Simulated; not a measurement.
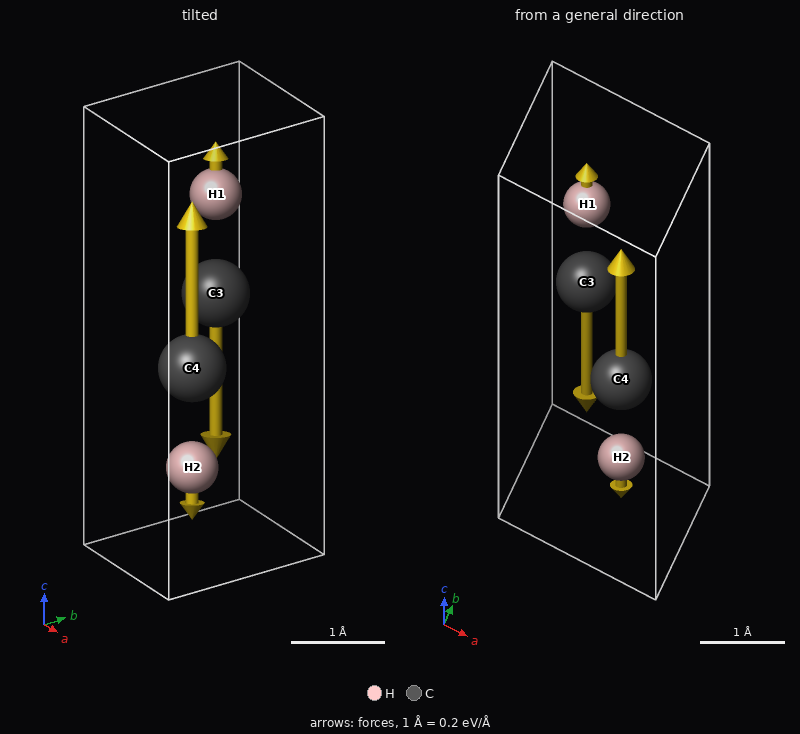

Crystal structure, spheres-only style, seen slightly off an axis and from a general direction. The outline marks the simulation cell. The arrows are the computed forces on the atoms.

System: HC. Calculation details: DFT PBE+D3(BJ), scalar-relativistic, plane waves, PAW; an energy cutoff of 420 eV, k-grid 12×12×6, Gaussian smearing of 0.05 eV, no spin polarisation.

Q: Would an optimiser stop at this geometry?

A: No. The atoms still feel forces of up to about 0.3 eV/Å, far above a usual threshold of 0.01 to 0.03 eV/Å.

Q: Which atom feels the largest force?

A: C3 and C4, about 0.3 eV/Å.

Starting structure: a structure listed in the Materials Project. The cell was then strained or its atoms displaced on purpose. The program was used for an electronic-structure calculation on it.

The PBE+D3(BJ) single point behind this (4 atoms in its input) needed 1.8 s of wall time on one thread (processor not recorded). The program was a development build.
